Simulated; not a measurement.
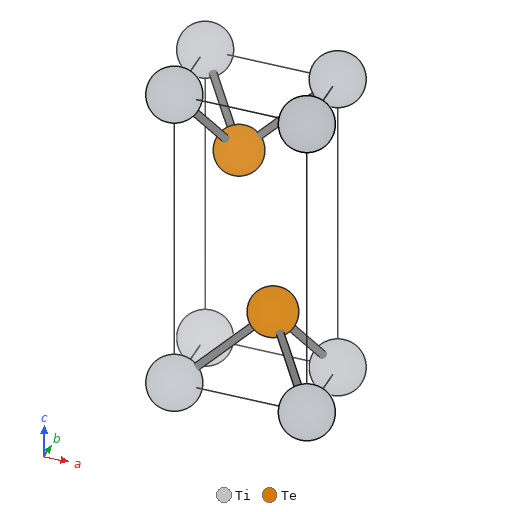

System: TiTe₂, space group P-3m1 (No. 164). The picture shows the conventional cell.

The given structure:
```
CELL_PARAMETERS angstrom
3.77700 0.00000 0.00000
-1.88850 3.27098 0.00000
0.00000 0.00000 6.49800
ATOMIC_POSITIONS crystal
Ti 0.00000 0.00000 0.00000
Te 0.66667 0.33333 0.26280
Te 0.33333 0.66667 0.73720
```

How it was computed, with an electronic-structure code: volume and cell lengths of one structure relaxed by several density functionals; plane waves with PAW datasets, Γ-centred k mesh. All runs: no spin polarisation.

occupations Gaussian; smearing width 0.1 eV.

The space group named is that of the starting cell.

What does the calculation give for the volume by functional? The cases: PBEsol; PBE; PBE+D3(BJ).

PBE+D3(BJ) gives 25.17 Å³/atom, PBEsol 25.41 Å³/atom and PBE 28.59 Å³/atom.

```json
{"functional": "PBEsol", "volume (Å³/atom)": "25.41"}
{"functional": "PBE", "volume (Å³/atom)": "28.59"}
{"functional": "PBE+D3(BJ)", "volume (Å³/atom)": "25.17"}
```

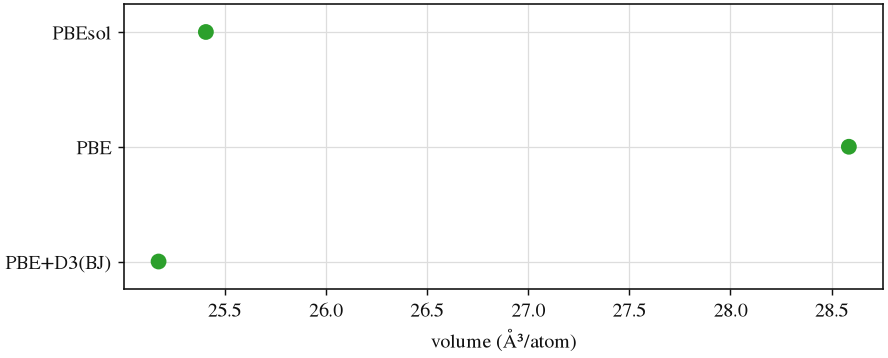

Wall time of the runs with 3 atoms in the input, where recorded: PBEsol cell relaxation, 2.3 min; PBE+D3(BJ) cell relaxation, 2.6 min; PBE cell relaxation, 4.3 min. They ran on one thread of Arm Neoverse V2. The times give a sense of scale, and aren't a controlled comparison. The hosts were shared with other jobs. The program was a development build.
